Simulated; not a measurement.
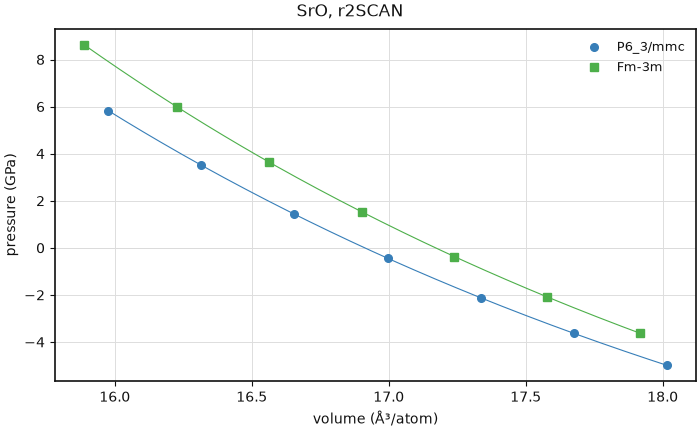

The picture above shows the pressure against volume, with one curve for each structure, for SrO.

Calculation: all-electron LAPW DFT, no spin polarisation; energies at scaled volumes of the given cell, shape and fractions fixed, counted from the fit's minimum, third-order Birch-Murnaghan fit. Level: r2SCAN.

occupations Fermi–Dirac; smearing width 0.05 eV; potentials all electron LAPW, scalar relativistic.

Settings that differ: P6_3/mmc: k mesh 9×9×5; Fm-3m: k mesh 9×9×9.

Order the curves by fitted equilibrium volume, smallest first.

Answer. P6_3/mmc 16.912, Fm-3m 17.170 Å³/atom.

Order the curves by fitted bulk modulus, smallest first.

Answer. P6_3/mmc 90.5, Fm-3m 93.5 GPa.

Limits of the calculation: the atomic fractions, and in a volume scan the shape, are frozen while scaling, which makes layered, chain and framework solids too stiff.

The computed values:

P6_3/mmc:
| volume (Å³/atom) | pressure (GPa) |
| --- | --- |
| 15.98 | 5.83 |
| 16.32 | 3.51 |
| 16.66 | 1.43 |
| 17.00 | −0.44 |
| 17.34 | −2.12 |
| 17.68 | −3.63 |
| 18.02 | −4.99 |

Fm-3m:
| volume (Å³/atom) | pressure (GPa) |
| --- | --- |
| 15.89 | 8.63 |
| 16.23 | 6.00 |
| 16.56 | 3.64 |
| 16.90 | 1.53 |
| 17.24 | −0.37 |
| 17.58 | −2.08 |
| 17.92 | −3.62 |

Time and hardware: of two timed runs behind this (r2SCAN equation of state; inputs of 2 to 4 atoms), the shorter took 51 s of wall time and the longer 1.7 min, on 1 to 2 threads of AMD EPYC 7R13 (Zen 3) or Intel Xeon at 2.7 GHz. The hosts were shared with other jobs. The program was a development build.
